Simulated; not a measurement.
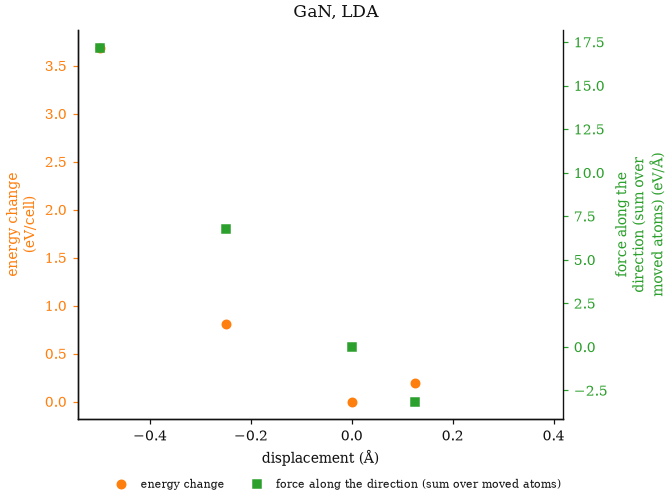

Plotted: energy change and force along the direction (sum over moved atoms) against displacement for GaN, space group P6_3mc (No. 186).

The given structure:
```yaml
crystal:
  lattice:
    - [3.18000, 0.00000, 0.00000]
    - [-1.59000, 2.75396, 0.00000]
    - [0.00000, 0.00000, 5.16600]
  atoms:
    - { symbol: Ga, position: [0.33333, 0.66667, 0.00000] }
    - { symbol: Ga, position: [0.66667, 0.33333, 0.50000] }
    - { symbol: N, position: [0.33333, 0.66667, 0.37500] }
    - { symbol: N, position: [0.66667, 0.33333, 0.87500] }
```

Computed with an electronic-structure code: all atoms of one element of a crystal moved along a line, all else fixed, by plane-wave density functional theory with PAW datasets, free energies less that of the undisturbed cell; scalar-relativistic. Level: LDA, no spin polarisation.

| setting | value |
| --- | --- |
| wave cutoff | 420 eV |
| k mesh | 12×12×6 |
| occupations | Gaussian |
| smearing width | 0.05 eV |
| k shift | (0, 0, 0) (mesh steps) |
| start | as given |
| moved element | Ga |
| direction | (1, 0, 0) (Cartesian unit vector) |

The point at displacement 0.375 Å is left out of the plot. What does the calculation give there?

```csv
displacement (Å),energy change (eV/cell),force along the direction (sum over moved atoms) (eV/Å)
0.375,1.92,-11.3
```

Limits of the calculation: reference crystal is not relaxed.

Cost: 5 of the runs behind this (LDA single point; inputs of 4 atoms) took 16 to 38 s of wall time each (median 37 s), on one thread (processor not recorded). Launch command: `dft run input.yaml --threads 1 --pin off --max-ram 1228MiB --backend cpu --events-out ev --progress --plain --runs-dir out`. The program was a development build.
